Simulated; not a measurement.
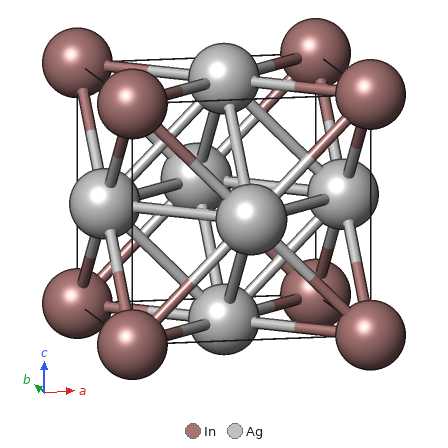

System: InAg₃, space group Pm-3m (No. 221). The picture shows the conventional cell.

Input file:
```
crystal:
  lattice:
    - [4.0652712315, 0.0, 0.0]
    - [0.0, 4.0652712315, 0.0]
    - [0.0, 0.0, 4.0652712315]
  atoms:
    - { symbol: In, position: [0.0, 0.0, 0.0] }
    - { symbol: Ag, position: [0.0, 0.5, 0.5] }
    - { symbol: Ag, position: [0.5, 0.0, 0.5] }
    - { symbol: Ag, position: [0.5, 0.5, 0.0] }
basis:
  ecutwfc: 420
kpoints:
  mp_grid: { grid: [10, 10, 10] }
hamiltonian:
  xc: lda
scf:
  occupations: { method: fermi_dirac, width: 0.15 }
output:
  eigenvalues: true
phonons:
  method: dfpt
  eigenvectors: true
```

Launched with:
```bash
dft run input.yaml --threads 1 --pin off --max-ram 3072MiB --backend cpu --events-out ev --progress --plain --runs-dir out
```

How it was computed, with an electronic-structure code: harmonic phonon frequencies at the zone centre with atoms at rest in the given cell, without the long-range term of polar modes, the three translations left out, imaginary frequencies are negative; plane waves with PAW datasets, Γ-centred k mesh. Level: LDA, no spin polarisation.

wave cutoff 420 eV; k mesh 10×10×10; occupations Fermi–Dirac; smearing width 0.15 eV; pressure 2 GPa; phonon method linear response.

What does the calculation give for the zone-centre optical phonon frequencies (the three acoustic modes are left out)?

No frequency is imaginary, so the structure is stable to these displacements (zone-boundary modes weren't tested here). The highest mode lies at 173.2 cm⁻¹. The optical modes lie at 105.9 (×3), 111.5 (×3), 173.2 (×3) cm⁻¹.

```tsv
frequency (cm⁻¹)
105.9
105.9
105.9
111.5
111.5
111.5
173.2
173.2
173.2
```

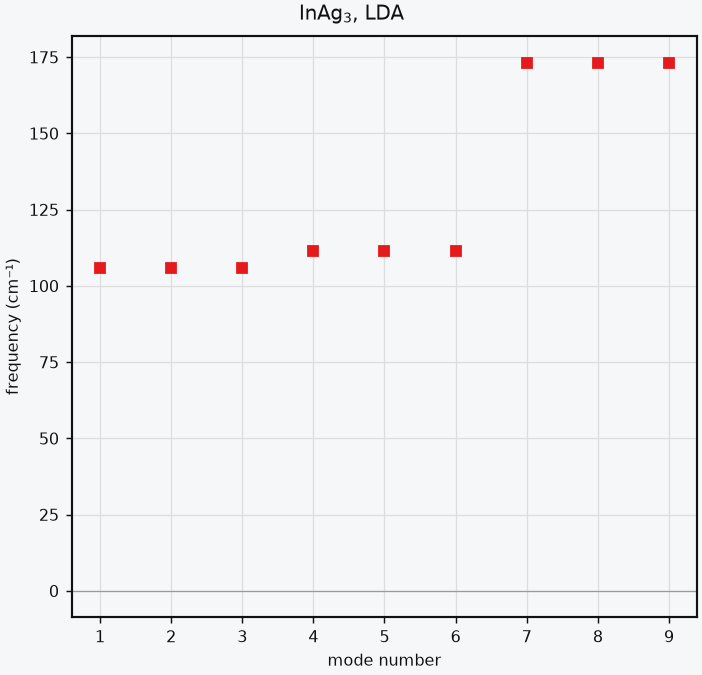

Keep in mind: metal sensitive to the k mesh.

Run time: the LDA phonon run behind this took 3.6 min (wall time) on one thread of Arm Neoverse V2, with a peak memory of 1.9 GiB. The host was shared, and the program was a development build.
